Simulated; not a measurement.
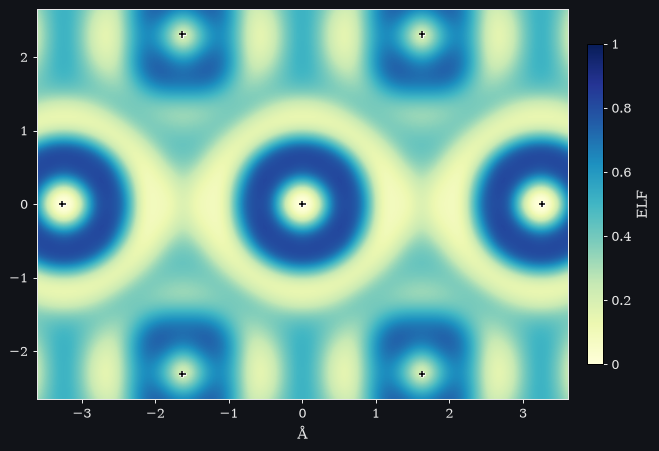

The electron localisation function on a plane through atoms (crosses mark nuclei in the plane).

Method: DFT, r2SCAN, PAW with the program's default frozen-core files, scalar-relativistic.

Candidates:
A. ZrOs, a = 3.26 Å, b = 3.26 Å, c = 3.26 Å, α = 90.00°, β = 90.00°, γ = 90.00°. Space group Pm-3m; the program warned that a starting moment wasn't kept; spin-polarised, but the moments vanished.
B. NiO₂, a = 4.53 Å, b = 2.61 Å, c = 4.46 Å, α = 90.00°, β = 109.55°, γ = 90.00°. Space group C2/m; not relaxed (largest force 0.9 eV/Å); computed pressure about 38 GPa in this cell; computed without spin polarisation.

**Which candidate gave the map?**

Candidate A: ZrOs on the (110) plane of the conventional cell, which holds Zr and Os. Zr–Os (2.83 Å): the ELF is about 0.30 at the midpoint; no shared electron pair shows on this line.

Timing: of two timed runs behind this (inputs of 2 to 3 atoms), the shorter took 12 s of wall time and the longer 31 s, on 1 to 2 threads of Arm Neoverse V1. The hosts were shared, so the times are rough. The program was a development build.
